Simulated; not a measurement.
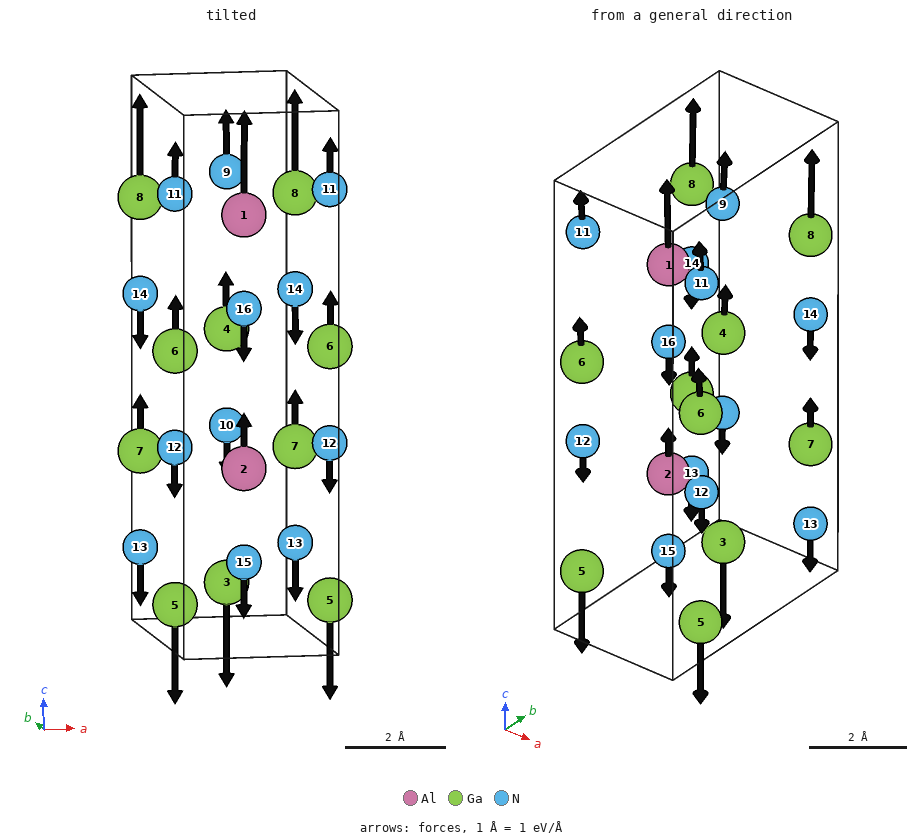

Drawn in the spheres-only manner and seen slightly off an axis and from a general direction. The parallelepiped is the simulation cell. The arrows are the computed forces on the atoms.

System: AlGa$_{3}$N$_{4}$. The calculation used DFT PBEsol, scalar-relativistic, plane waves, PAW, with 420 eV cutoff, 8×5×3 k-points, Gaussian smearing of 0.05 eV, no spin polarisation.

Question: Are the atoms in equilibrium?

Answer: No. The atoms still feel forces of up to about 1.7 eV/Å, far above a usual threshold of 0.01 to 0.03 eV/Å.

It derives from a structure listed in the Materials Project. The crystal was then opened or pressed together across a cut. It was the input of a calculation with the program.

The PBEsol single point behind this (16 atoms in its input) took 37 s of wall time on 2 threads of Arm Neoverse V2, with a peak memory of 0.73 GiB. The host was shared, so the time is rough. The program was a development build.
